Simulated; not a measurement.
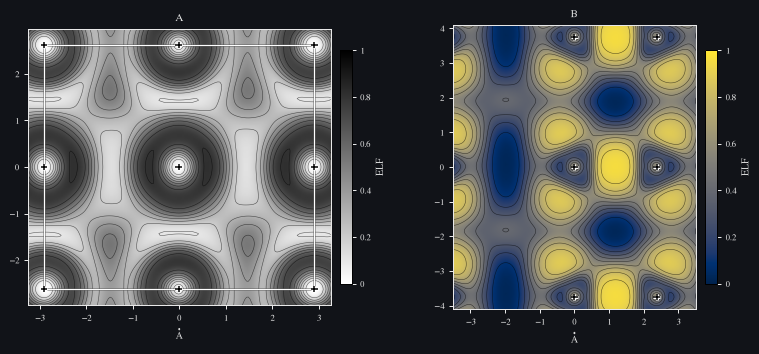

The electron localisation function of 2 systems, each on a plane through atoms (crosses mark nuclei in the plane).

Theory: DFT r2SCAN, scalar-relativistic, plane waves, PAW.

System 1: TaNb2N3, the (11̄0) plane of the conventional cell. Space group P3m1.

```cif
data_structure
_symmetry_space_group_name_H-M 'P 1'
_symmetry_Int_Tables_number 1
_cell_length_a 5.2507
_cell_length_b 5.2507
_cell_length_c 5.8113
_cell_angle_alpha 90.000
_cell_angle_beta 90.000
_cell_angle_gamma 120.000
_cell_volume 138.75
loop_
_atom_site_label
_atom_site_type_symbol
_atom_site_fract_x
_atom_site_fract_y
_atom_site_fract_z
_atom_site_occupancy
Ta1 Ta 0.00000 0.00000 0.00141 1
Nb1 Nb 0.00000 0.00000 0.49880 1
Ta2 Ta 0.33333 0.66667 0.25088 1
Nb2 Nb 0.33333 0.66667 0.74908 1
Nb3 Nb 0.66667 0.33333 0.25108 1
Nb4 Nb 0.66667 0.33333 0.74886 1
N1 N 0.00091 0.50045 0.49890 1
N2 N 0.00077 0.50039 0.00106 1
N3 N 0.49955 0.50045 0.49890 1
N4 N 0.49961 0.50039 0.00106 1
N5 N 0.49955 0.99909 0.49890 1
N6 N 0.49961 0.99923 0.00106 1
```

System 2: Si, the (110) plane of the conventional cell. Space group Cmcm; a structure from a database of computed crystals, not necessarily the ambient phase; changed on purpose from its base cell (strain +0.0400 x Voigt [1, -1, 0, 0, 0, 0], atoms carried along); not relaxed (largest force 0.7 eV/Å).

```yaml
crystal:
  lattice:
    - [3.98457, 0.00000, 0.00000]
    - [0.00000, 6.37060, 0.00000]
    - [0.00000, 0.00000, 6.33262]
  atoms:
    - { symbol: Si, position: [0.00000, 0.33333, 0.06301] }
    - { symbol: Si, position: [0.50000, 0.83333, 0.06301] }
    - { symbol: Si, position: [0.50000, 0.16667, 0.56301] }
    - { symbol: Si, position: [0.00000, 0.66667, 0.56301] }
    - { symbol: Si, position: [0.00000, 0.33333, 0.43699] }
    - { symbol: Si, position: [0.50000, 0.83333, 0.43699] }
    - { symbol: Si, position: [0.50000, 0.16667, 0.93699] }
    - { symbol: Si, position: [0.00000, 0.66667, 0.93699] }
```

Question: Match each panel to its system.

Answer: Panel A is system 1, TaNb2N3: the plane holds Ta, Nb and N. Ta–Nb (2.89 Å): the ELF is about 0.40 at the midpoint. Panel B is system 2, Si: the plane holds Si. Si–Si (2.37 Å): the ELF peaks at about 0.95 between the atoms.

Wall times: r2SCAN single point (4 atoms), 31 s on one thread; r2SCAN cell relaxation (12 atoms), 9.4 min on 2 threads. They ran on Arm Neoverse V1. Launch command of the longer: `dft run input.yaml --threads 2 --pin off --max-ram 5120MiB --backend cpu --events-out ev --progress --plain --runs-dir out`. This isn't a like-for-like benchmark. The hosts were shared, and the program was a development build.
